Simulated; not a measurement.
# Calculations on Si16C15 and related structures

**1. Relaxation**

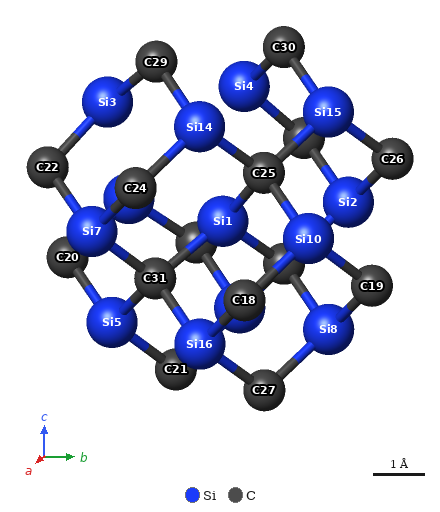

This is the input geometry for a relaxation of a defect cell of composition Si₁₆C₁₅ (cell charge +3). The picture is a ball-and-stick view of the atoms within 4.2 Å of the atom that moves most (axes of the conventional cell (2 times the calculation's cell)), seen slightly off an axis. Lengths and directions refer to the drawn axes.

Case: C vacancy (site a), charge +3, atoms relaxed at the host's cell.

Theory: DFT PBE, scalar-relativistic, plane waves, PAW.

Input file:
```yaml
crystal:
  lattice:
    - [4.3797259441, 4.3797259441, 4.3797259441]
    - [-4.3797259441, -4.3797259441, 4.3797259441]
    - [4.3797259441, -4.3797259441, -4.3797259441]
  atoms:
    - { symbol: Si, position: [0.25, 0.25, 0.7660471768], spin: 0.25 }
    - { symbol: Si, position: [0.5006633218, 0.0013942584, 0.7506633218] }
    - { symbol: Si, position: [0.25, 0.5160471768, 0.5], spin: 0.25 }
    - { symbol: Si, position: [0.5160471768, 0.25, 0.5], spin: 0.25 }
    - { symbol: Si, position: [0.7507309366, -0.0006633218, 0.5] }
    - { symbol: Si, position: [0.7492690634, 0.7492690634, 0.7486057416] }
    - { symbol: Si, position: [0.0013942584, 0.5006633218, 0.7506633218] }
    - { symbol: Si, position: [0.25, -0.0006633218, 0.0007309366] }
    - { symbol: Si, position: [0.25, 0.7507309366, 0.2493366782] }
    - { symbol: Si, position: [0.5006633218, 0.5006633218, 0.2513942584] }
    - { symbol: Si, position: [0.7507309366, 0.25, 0.2493366782] }
    - { symbol: Si, position: [-0.0160471768, -0.0160471768, 0.2339528232], spin: 0.25 }
    - { symbol: Si, position: [-0.0006633218, 0.7507309366, 0.5] }
    - { symbol: Si, position: [0.4986057416, 0.7492690634, -0.0007309366] }
    - { symbol: Si, position: [0.7492690634, 0.4986057416, -0.0007309366] }
    - { symbol: Si, position: [-0.0006633218, 0.25, 0.0007309366] }
    - { symbol: C, position: [0.4980694848, -0.0006933152, 0.5] }
    - { symbol: C, position: [0.25, 0.4980694848, 0.2493066848] }
    - { symbol: C, position: [0.4980694848, 0.25, 0.2493066848] }
    - { symbol: C, position: [0.7512372, 0.0019305152, 0.2519305152] }
    - { symbol: C, position: [0.75, 0.75, 0.5] }
    - { symbol: C, position: [-0.0006933152, 0.4980694848, 0.5] }
    - { symbol: C, position: [0.25, 0.9993066848, 0.7480694848] }
    - { symbol: C, position: [0.25, 0.75, 0.0] }
    - { symbol: C, position: [0.5006933152, 0.5006933152, -0.0012372] }
    - { symbol: C, position: [0.75, 0.25, 0.0] }
    - { symbol: C, position: [0.0019305152, 0.0019305152, 0.0012372] }
    - { symbol: C, position: [0.0019305152, 0.7512372, 0.2519305152] }
    - { symbol: C, position: [0.5006933152, 0.7487628, 0.7506933152] }
    - { symbol: C, position: [0.7487628, 0.5006933152, 0.7506933152] }
    - { symbol: C, position: [-0.0006933152, 0.25, 0.7480694848] }
  host:
    lattice:
      - [0.0, 2.189862972, 2.189862972]
      - [2.189862972, 0.0, 2.189862972]
      - [2.189862972, 2.189862972, 0.0]
    atoms:
      - { symbol: Si, position: [0.25, 0.25, 0.25] }
      - { symbol: C, position: [0.0, 0.0, 0.0] }
total_charge: 3
basis:
  ecutwfc: 420
  xc_grid: 2
kpoints:
  mp_grid: { grid: [2, 2, 2], shift: [0.5, 0.5, 0.5] }
hamiltonian:
  xc: pbe
scf:
  occupations: { method: gaussian, width: 0.01 }
output:
  forces: true
  stress: false
  eigenvalues: true
  populations: true
  charged_corrections:
    defect_position: [0.25, 0.25, 0.5]
    epsilon: [[10.3878, 0.0, 0.0], [0.0, 10.3878, 0.0], [0.0, 0.0, 10.3878]]
  write_density: true
  write_potential: true
  elf: true
  volumetric_format: npy
magnetization:
  spin_polarized: true
relax:
  adjacent_minimum: "off"
  f_tol: 0.025
  max_steps: 45
```

Run as
```bash
dft run input.yaml --threads 4 --pin off --max-ram 10240MiB --backend cpu --events-out ev --progress --plain --runs-dir out
```

Q: Predict the outcome.

A: The largest moves, 0.12 Å, are those of Si1, Si3, Si4 and Si12. Si1 goes along [1 1 −1]. By element the largest moves are Si 0.12 Å, C 0.01 Å. The lattice vectors keep their values. Near-neighbour distances that change, for instance: Si12–C20 1.861 → 1.839 Å, Si13–C21 1.890 → 1.881 Å, Si10–C25 1.917 → 1.924 Å. Bond angles that change, for instance: Si1–C25–Si10 105.5° → 102.0°, C23–Si1–C25 113.1° → 115.8°. After 3 accepted moves (4 points after the start) the energy has fallen by 0.242 eV per cell of the calculation. Largest force component: 0.47 eV/Å at the start, 0.01 eV/Å at the end. 1 step only repeated the SCF at the same geometry. Cost: 16 s on 4 threads of Intel(R) Xeon(R) 6975P-C (Granite Rapids), with other jobs on the host, peak memory 0.97 GiB.

The end point in the same view:

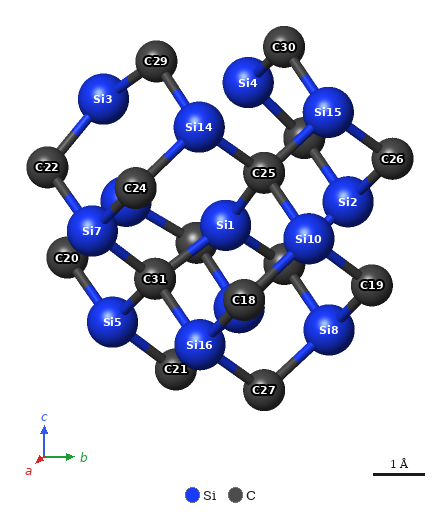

Limits of the set-up: the k-point mesh is coarse for a cell with partly filled bands; the periodic images lie only 7.6 Å apart, so the values are limited by the cell's size; the cell is charged, on a uniform background, and energies carry no finite-size correction.

**2. Relaxation**

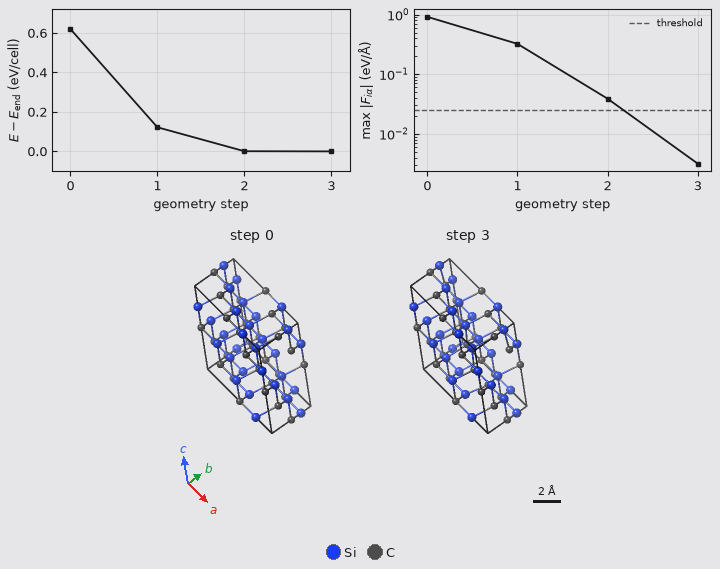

First and last geometry of a relaxation of a defect cell of composition Si15C16, with the history of the run. The picture is a ball-and-stick view of the cell of the calculation (origin shifted), seen slightly off an axis.

Case: Si vacancy (site d), charge +0, atoms relaxed at the host's cell.

All numbers below come from an electronic-structure code, DFT PBE, scalar-relativistic, plane waves, PAW.

The input:
```yaml
crystal:
  lattice:
    - [4.3797259441, 4.3797259441, 4.3797259441]
    - [-4.3797259441, -4.3797259441, 4.3797259441]
    - [4.3797259441, -4.3797259441, -4.3797259441]
  atoms:
    - { symbol: Si, position: [0.5, 0.0, 0.75] }
    - { symbol: Si, position: [0.25, 0.5, 0.5] }
    - { symbol: Si, position: [0.5, 0.25, 0.5] }
    - { symbol: Si, position: [0.75, 0.0, 0.5] }
    - { symbol: Si, position: [0.75, 0.75, 0.75] }
    - { symbol: Si, position: [0.0, 0.5, 0.75] }
    - { symbol: Si, position: [0.25, 0.0, 0.0] }
    - { symbol: Si, position: [0.25, 0.75, 0.25] }
    - { symbol: Si, position: [0.5, 0.5, 0.25] }
    - { symbol: Si, position: [0.75, 0.25, 0.25] }
    - { symbol: Si, position: [0.0, 0.0, 0.25] }
    - { symbol: Si, position: [0.0, 0.75, 0.5] }
    - { symbol: Si, position: [0.5, 0.75, 0.0] }
    - { symbol: Si, position: [0.75, 0.5, 0.0] }
    - { symbol: Si, position: [0.0, 0.25, 0.0] }
    - { symbol: C, position: [0.25, 0.25, 0.5], spin: 0.5 }
    - { symbol: C, position: [0.5, 0.0, 0.5] }
    - { symbol: C, position: [0.25, 0.5, 0.25] }
    - { symbol: C, position: [0.5, 0.25, 0.25] }
    - { symbol: C, position: [0.75, 0.0, 0.25] }
    - { symbol: C, position: [0.75, 0.75, 0.5] }
    - { symbol: C, position: [0.0, 0.5, 0.5] }
    - { symbol: C, position: [0.25, 1.0, 0.75], spin: 0.5 }
    - { symbol: C, position: [0.25, 0.75, 0.0] }
    - { symbol: C, position: [0.5, 0.5, 0.0], spin: 0.5 }
    - { symbol: C, position: [0.75, 0.25, 0.0] }
    - { symbol: C, position: [0.0, 0.0, 0.0] }
    - { symbol: C, position: [0.0, 0.75, 0.25] }
    - { symbol: C, position: [0.5, 0.75, 0.75] }
    - { symbol: C, position: [0.75, 0.5, 0.75] }
    - { symbol: C, position: [0.0, 0.25, 0.75], spin: 0.5 }
  host:
    lattice:
      - [0.0, 2.189862972, 2.189862972]
      - [2.189862972, 0.0, 2.189862972]
      - [2.189862972, 2.189862972, 0.0]
    atoms:
      - { symbol: Si, position: [0.25, 0.25, 0.25] }
      - { symbol: C, position: [0.0, 0.0, 0.0] }
basis:
  ecutwfc: 420
  xc_grid: 2
kpoints:
  mp_grid: { grid: [2, 2, 2], shift: [0.5, 0.5, 0.5] }
hamiltonian:
  xc: pbe
scf:
  occupations: { method: gaussian, width: 0.01 }
output:
  forces: true
  stress: false
  eigenvalues: true
  populations: true
  charged_corrections:
    defect_position: [0.25, 0.25, 0.75]
    epsilon: [[10.3878, 0.0, 0.0], [0.0, 10.3878, 0.0], [0.0, 0.0, 10.3878]]
  write_density: true
  write_potential: true
  elf: true
  volumetric_format: npy
magnetization:
  spin_polarized: true
relax:
  adjacent_minimum: "off"
  f_tol: 0.025
  max_steps: 45
```

Run as
```bash
dft run input.yaml --threads 4 --pin off --max-ram 10240MiB --backend cpu --events-out ev --progress --plain --runs-dir out
```

Question: Read the history and describe the run.

Answer: It converged. The largest moves, 0.18 Å, are those of C16, C23, C25 and C31. C31 goes along −a. Largest moves by element: C 0.18 Å, Si 0.02 Å. The cell stays as it was. Some distances before and after: Si11–C16 1.896 → 1.854 Å, Si11–C27 1.896 → 1.912 Å, Si10–C19 1.896 → 1.891 Å. Among the angles between lasting bonds that change: C16–Si11–C27 109.5° → 103.5°, Si2–C16–Si3 109.5° → 114.6°, C16–Si11–C20 109.5° → 112.0°. Over 3 geometry steps the energy falls by 0.620 eV per cell of the calculation. Largest force component: 0.92 eV/Å at the start, 0.0032 eV/Å at the end. Cost: 13 s on 4 threads of Intel(R) Xeon(R) 6975P-C (Granite Rapids), on a shared host, peak memory 0.97 GiB.

Limits of the set-up: the k-point mesh is coarse for a cell with partly filled bands; the periodic images lie only 7.6 Å apart, so the values are limited by the cell's size.

**3. Defect**

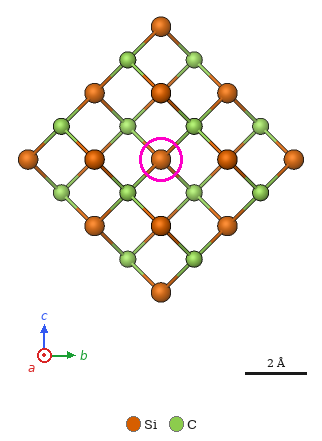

Perfect SiC. A ball-and-stick model of the atoms within 4.6 Å of one point, in a slice 5.0 Å thick across the line of sight, seen along the a axis.

All numbers below come from an electronic-structure code, DFT PBE, scalar-relativistic, plane waves, PAW. (plane-wave cutoff 420 eV; k-point mesh 2 × 2 × 2; occupations gaussian; smearing width 0.01 eV; mesh shifted by (0.5, 0.5, 0.5); collinear spin) The cell is small and the k-mesh coarse, so the numbers are rough. A uniform background neutralises the charged cell. The axes drawn are those of the host's conventional cell.

A silicon atom is taken out (a vacancy) at the ringed place, in charge state −3. The supercell has 32 sites, and the atoms are relaxed at the host's cell.

Predict the relaxed surroundings of the defect.

Around the empty Si site the host had 4 C at 1.90 Å; after relaxation the nearest atoms are 4 C at 2.06 Å. Of the host's atoms, a carbon atom moves furthest from its site, by 0.16 Å.

The relaxed defect, seen from the same direction:

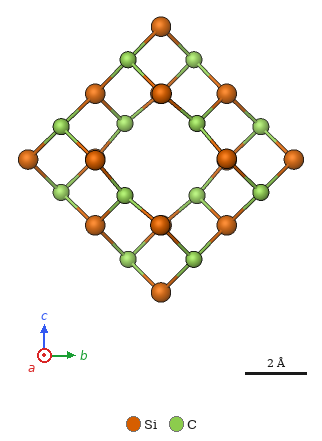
